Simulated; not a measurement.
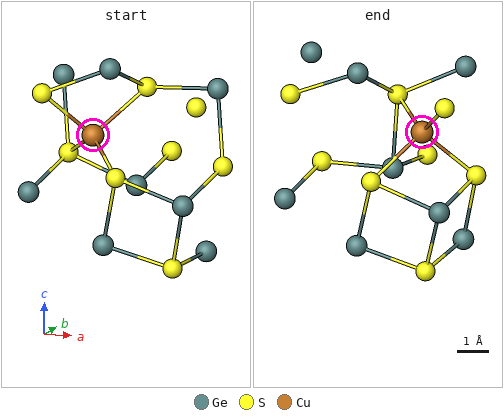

The two relaxed end points of a path for a defect cell of composition CuGe8S8 (cell charge +1) (17 atoms in the cell). Style: ball-and-stick. Shown: the atoms within 4.5 Å of the middle of the path, slightly off an axis. The moving atom is ringed, with any periodic copies. Bonds to atoms that aren't drawn are left out.

Theory: DFT PBE, scalar-relativistic, plane waves, PAW.

The input:
```yaml
crystal:
  lattice:
    - [0.0, 3.6648200652, -4.458243773]
    - [0.0, 3.6648200652, 4.458243773]
    - [10.7854110842, 0.0, 0.0]
  atoms:
    - { symbol: Ge, position: [0.9652172327, 0.2848410552, 0.9116927949] }
    - { symbol: Ge, position: [0.4423770904, 0.8076034729, 0.8700347414] }
    - { symbol: Ge, position: [0.009950425, 0.7528286094, 0.057653276] }
    - { symbol: Ge, position: [0.4971814502, 0.2400198072, 0.057698583] }
    - { symbol: Ge, position: [0.9909789191, 0.7660200042, 0.5870103706] }
    - { symbol: Ge, position: [0.4839891211, 0.2590499977, 0.5870326175] }
    - { symbol: Ge, position: [0.034583796, 0.2155077207, 0.458749821] }
    - { symbol: Ge, position: [0.5604904599, 0.6895896318, 0.3818511272] }
    - { symbol: S, position: [0.8936932254, 0.3563028636, 0.6552649212] }
    - { symbol: S, position: [0.4059549816, 0.8440578939, 0.6472397494] }
    - { symbol: S, position: [0.1257669108, 0.6233710784, 0.3743866039] }
    - { symbol: S, position: [0.6266483583, 0.1242744841, 0.3744008611] }
    - { symbol: S, position: [0.3799822778, 0.3777910096, 0.8507269335] }
    - { symbol: S, position: [0.8721735221, 0.8700382295, 0.850723527] }
    - { symbol: S, position: [0.611639005, 0.6383628298, 0.1505913571] }
    - { symbol: S, position: [0.0903201101, 0.1597106838, 0.1327360413] }
    - { symbol: Cu, position: [0.8600350698, 0.3900385701, 0.2345145174] }
total_charge: 1
basis:
  ecutwfc: 420
  xc_grid: 2
kpoints:
  mp_grid: { grid: [3, 3, 2], shift: [0.0, 0.0, 0.5] }
hamiltonian:
  xc: pbe
scf:
  occupations: { method: gaussian, width: 0.02 }
output:
  forces: true
neb:
  images: 5
  f_tol: 0.05
  max_iterations: 70
  order_check: false
  final_atoms:
    - { symbol: Ge, position: [0.9839799958, 0.2590210809, 0.9129896294] }
    - { symbol: Ge, position: [0.4909500023, 0.7660108789, 0.9129673825] }
    - { symbol: Ge, position: [0.0604103682, 0.6895095401, 0.1181488728] }
    - { symbol: Ge, position: [0.5344922793, 0.215416204, 0.041250179] }
    - { symbol: Ge, position: [0.9423965271, 0.8076229096, 0.6299652586] }
    - { symbol: Ge, position: [0.4651589448, 0.2847827673, 0.5883072051] }
    - { symbol: Ge, position: [-0.0028286094, 0.240049575, 0.442346724] }
    - { symbol: Ge, position: [0.5099801928, 0.7528185498, 0.442301417] }
    - { symbol: S, position: [0.8799617705, 0.3778264779, 0.649276473] }
    - { symbol: S, position: [0.3722089904, 0.8700177222, 0.6492730665] }
    - { symbol: S, position: [0.1116371702, 0.638360995, 0.3494086429] }
    - { symbol: S, position: [0.5902893162, 0.1596798899, 0.3672639587] }
    - { symbol: S, position: [0.3936971364, 0.3563067746, 0.8447350788] }
    - { symbol: S, position: [0.9059421061, 0.8440450184, 0.8527602506] }
    - { symbol: S, position: [0.6257255159, 0.6233516417, 0.1255991389] }
    - { symbol: S, position: [0.1266289216, 0.1242330892, 0.1256133961] }
    - { symbol: Cu, position: [1.3599614299, 0.3899649302, 0.2654854826] }
```

Command:
```bash
dft run input.yaml --threads 4 --pin off --max-ram 10240MiB --backend cpu --events-out ev --progress --plain --runs-dir out
```

### Predict the minimum-energy path and its barrier.

The barrier is about 0.246 eV in both directions, with image 3 at the top; the ends have the same energy. The Cu atom travels furthest, 2.90 Å from end to end, roughly along +a, on a path that bends up to 0.79 Å away from the straight line. At the highest image its nearest neighbour (S) is 2.16 Å away, against 2.33 Å at the start, and the surrounding atoms stand up to 0.45 Å off the mean of their end positions. The band is converged.

Energies of the converged images:

```json
{"image": "0", "path (Å)": "0.00", "E (eV)": "0.000"}
{"image": "1", "path (Å)": "0.60", "E (eV)": "0.119"}
{"image": "2", "path (Å)": "1.20", "E (eV)": "0.222"}
{"image": "3", "path (Å)": "1.80", "E (eV)": "0.246"}
{"image": "4", "path (Å)": "2.80", "E (eV)": "0.182"}
{"image": "5", "path (Å)": "3.81", "E (eV)": "0.177"}
{"image": "6", "path (Å)": "4.82", "E (eV)": "0.000"}
```

The geometry at the top of the path:

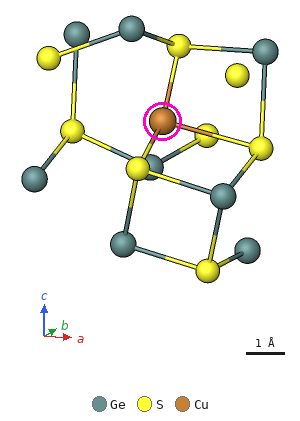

Limits of the set-up: the periodic images lie only 5.8 Å apart, so the values are limited by the cell's size; the cell is charged, on a uniform background, and energies carry no finite-size correction.

Cost: 29 min on 4 threads of Arm Neoverse V2, with other jobs on the host, peak memory 2.3 GiB.
